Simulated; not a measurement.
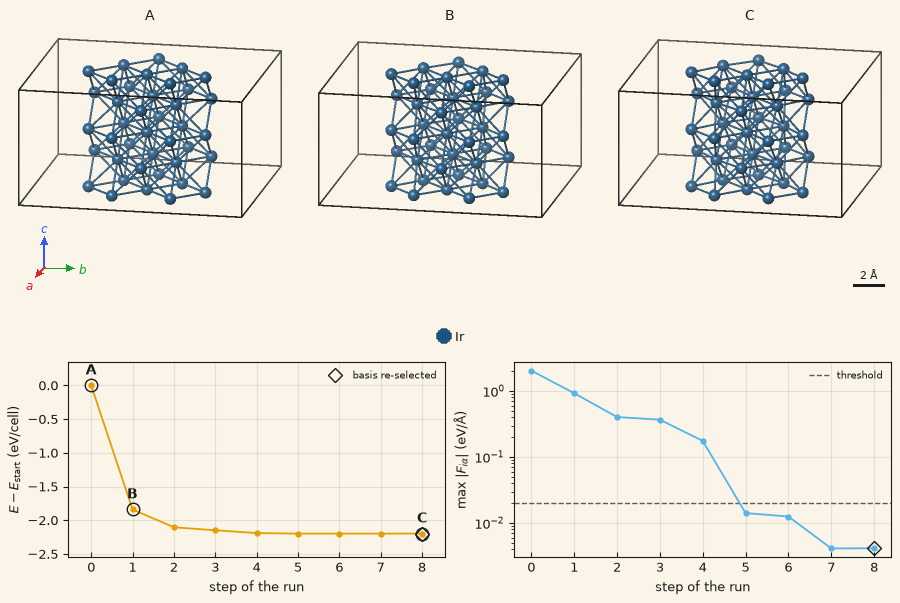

Frames of a relaxation of a wire of composition Ir, marked on the history of the run. Style: ball-and-stick. Shown: the 2 repeat of the cell, with the vacuum cut short, slightly off an axis.

Case: wire along [0 0 1], 16 atoms a period.

Theory: DFT PBE, scalar-relativistic, plane waves, PAW.

The input:
```yaml
crystal:
  lattice:
    - [14.8, 0.0, 0.0]
    - [0.0, 17.0, 0.0]
    - [0.0, 0.0, 3.8706609772]
  atoms:
    - { symbol: Ir, position: [0.3038516397, 0.5, 0.0] }
    - { symbol: Ir, position: [0.5653827868, 0.2723140602, 0.0] }
    - { symbol: Ir, position: [0.5653827868, 0.5, 0.0] }
    - { symbol: Ir, position: [0.5653827868, 0.7276859398, 0.0] }
    - { symbol: Ir, position: [0.3038516397, 0.3861570301, 0.5] }
    - { symbol: Ir, position: [0.3038516397, 0.6138429699, 0.5] }
    - { symbol: Ir, position: [0.5653827868, 0.3861570301, 0.5] }
    - { symbol: Ir, position: [0.5653827868, 0.6138429699, 0.5] }
    - { symbol: Ir, position: [0.4346172132, 0.2723140602, 0.5] }
    - { symbol: Ir, position: [0.4346172132, 0.5, 0.5] }
    - { symbol: Ir, position: [0.4346172132, 0.7276859398, 0.5] }
    - { symbol: Ir, position: [0.6961483603, 0.5, 0.5] }
    - { symbol: Ir, position: [0.4346172132, 0.3861570301, 0.0] }
    - { symbol: Ir, position: [0.4346172132, 0.6138429699, 0.0] }
    - { symbol: Ir, position: [0.6961483603, 0.3861570301, 0.0] }
    - { symbol: Ir, position: [0.6961483603, 0.6138429699, 0.0] }
basis:
  ecutwfc: 420
kpoints:
  mp_grid: { grid: [1, 1, 14] }
hamiltonian:
  xc: pbe
scf:
  occupations: { method: gaussian, width: 0.05 }
output:
  forces: true
  stress: true
  eigenvalues: true
  populations: true
  write_density: true
  write_potential: true
  elf: true
  volumetric_format: npy
relax:
  adjacent_minimum: "off"
  f_tol: 0.02
  max_steps: 45
  cell: { fix: [a, b, alpha, beta, gamma], stress_tol: 0.03 }
```

Run as
```bash
dft run input.yaml --threads 4 --pin off --max-ram 11264MiB --backend cpu --events-out ev --progress --plain --runs-dir out
```

Q: What happens along the run?

A: The largest moves relative to the structure's centre, 0.19 Å, are those of Ir2, Ir4, Ir9 and Ir11. Along the periodic axis the drawn cell goes c 7.741 → 7.672 Å (−0.9 %). Among the contacts that change: Ir11–Ir14 2.737 → 2.550 Å, Ir2–Ir13 2.737 → 2.603 Å, Ir7–Ir13 2.737 → 2.862 Å, Ir12–Ir15 2.737 → 2.620 Å. Among the angles between lasting bonds that change: Ir14–Ir11–Ir14 90.0° → 97.6°, Ir8–Ir11–Ir14 60.0° → 67.5°, Ir7–Ir15–Ir12 120.0° → 126.7°. Over 7 accepted moves (8 points after the start) the energy falls by 2.196 eV per cell of the calculation. The largest force component goes from 2 to 0.0041 eV/Å. The SCF was repeated once at an unchanged geometry on a basis and grid sized afresh for the cell, which shifted the energy by 1.2 meV per cell of the calculation at most. Energy changes below include the shifts from bases selected anew. From step 0 to 1: Ir atoms move most (0.19 Å), energy −1.839 eV per cell of the calculation. From step 1 to 8: Ir atoms move most (0.09 Å), energy −0.357 eV per cell of the calculation.

| step | E − E(0), meV/atom | largest force component, eV/Å | note |
| --- | --- | --- | --- |
| 0 | 0.00 | 2.0340 |  |
| 1 | -114.94 | 0.9268 |  |
| 2 | -131.45 | 0.4034 |  |
| 3 | -134.25 | 0.3675 |  |
| 4 | -136.84 | 0.1758 |  |
| 5 | -137.32 | 0.0142 |  |
| 6 | -137.34 | 0.0125 |  |
| 7 | -137.34 | 0.0041 |  |
| 8 | -137.27 | 0.0041 | same geometry, new basis |

The PBE cell relaxation behind this (16 atoms in its input) took 6.3 min on 4 threads of Arm Neoverse V2, with a peak memory of 3.3 GiB. The host was shared, and the program was a development build.
